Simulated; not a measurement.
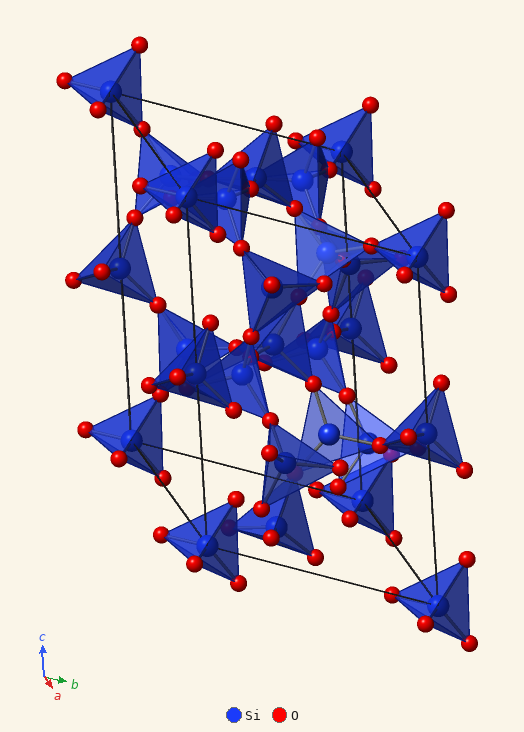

Polyhedral representation of a periodic structure, projected slightly off an axis. Thin lines show the cell (the run's own, in a reduced setting), with boundary atoms drawn in all their periodic places. A few atoms beyond the faces are included.

The box has a = 9.97 Å, b = 9.97 Å, c = 10.37 Å, α = 105.33°, β = 105.33°, γ = 116.20°.

Pairs joined by sticks: O–Si up to 2.05 Å (cut-off distances).

The composition is Si₁₆O₃₁.

### Describe the environment of the O atoms.

Each O has two Si at about 1.6 to 1.7 Å.

### How far does the bonding extend?

The bonds build a three-dimensional framework.

The model was built from a structure listed in the Materials Project, repeated into a supercell with a point defect put in. The atoms were relaxed in a fixed cell with DFT, PBE, plane-wave PAW, scalar-relativistic.

The run behind this (47 atoms in its input) needed 39 min of wall time on 4 threads of Arm Neoverse N1, with a peak memory of 4.5 GiB. The host was shared with other jobs. The program was a development build.
